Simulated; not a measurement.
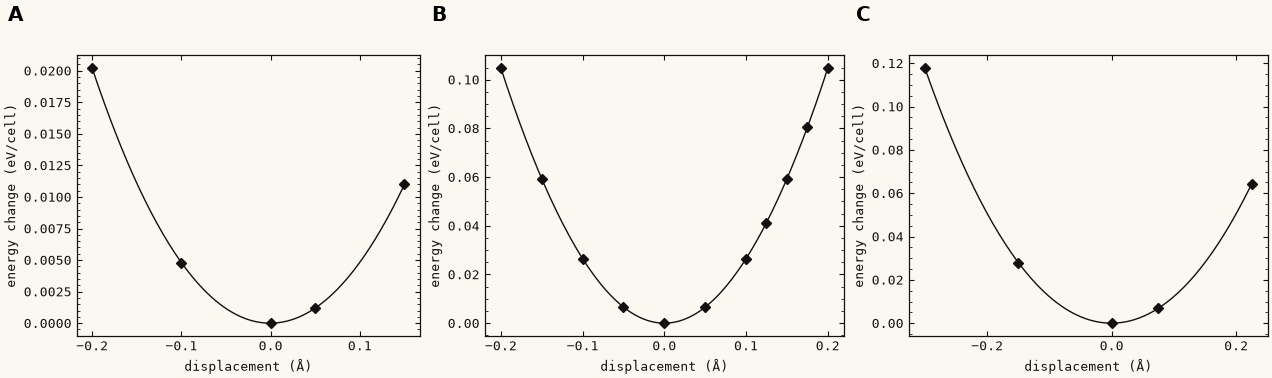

Each panel shows the energy change against displacement for one of these solids: CdS, F-43m (No. 216), 24.6 Å³/atom, moved element Cd, direction [0.0, 1.0, 0.0]; MgSe, Fm-3m (No. 225), 20.2 Å³/atom, moved element Mg, direction [0.0, -0.70711, -0.70711]; NaI, Fm-3m (No. 225), 33.9 Å³/atom, moved element I, direction [0.0, 0.0, 1.0].

Method: all atoms of one element of a crystal moved along a line, all else fixed, by plane-wave density functional theory with PAW datasets, free energies less that of the undisturbed cell, pressure positive in compression; scalar-relativistic. Level: r2SCAN, no spin polarisation.

### Match the panels to the solids.

A is NaI (energy change from 0.0000 eV/cell to 0.0202 eV/cell); B is CdS (energy change from 0.0000 eV/cell to 0.1047 eV/cell); C is MgSe (energy change from 0.0000 eV/cell to 0.1177 eV/cell).

For CdS, limits of the calculation: reference crystal is not relaxed.

For MgSe, limits of the calculation: reference crystal is not relaxed.

For NaI, limits of the calculation: reference crystal is not relaxed.

Timing: 17 of the runs behind this (r2SCAN single point; inputs of 2 atoms) needed 4.3 to 18 s of wall time each (median 14 s), on one thread of Arm Neoverse V1 (where recorded). Some hosts were shared, and the program was a development build.
